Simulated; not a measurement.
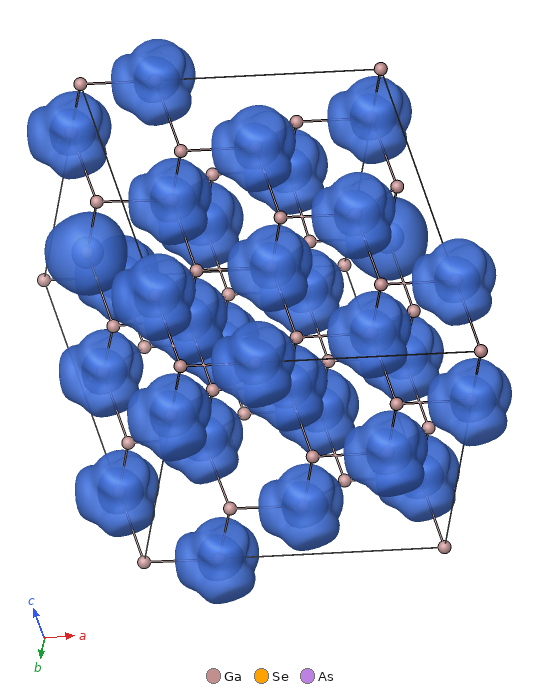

*Ga₁₆As₁₅Se (cell charge +1, with a compensating background) (cell with a defect). Isosurface of the electron localisation function at 0.6 (blue), seen at an oblique angle. Only the valence region is drawn (cores and ρ < 0.01 e/Å³ removed). Sticks mark near contacts.*

Theory: DFT PBEsol, scalar-relativistic, plane waves, PAW.

Where are the electrons localised?

Answer. The surface consists of 15 regions on As in which the atom's valence shell and bonds are merged and one region on Se in which the atom's valence shell and bonds are merged, counted in one cell of 32 atoms. Any copies at cell faces, edges or corners count once. Along the contacts the grid gives the following. Ga–As (2.43 Å): the ELF peaks at about 0.80 between the atoms, as expected for localised, covalent bonding. Ga–Se (2.55 Å): the ELF is about 0.70 at the midpoint.

The PBEsol relaxation behind this (32 atoms in its input) took 8.3 min on 4 threads of Arm Neoverse V1, with a peak memory of 4.8 GiB. The host was shared, so the time is rough. The program was a development build.
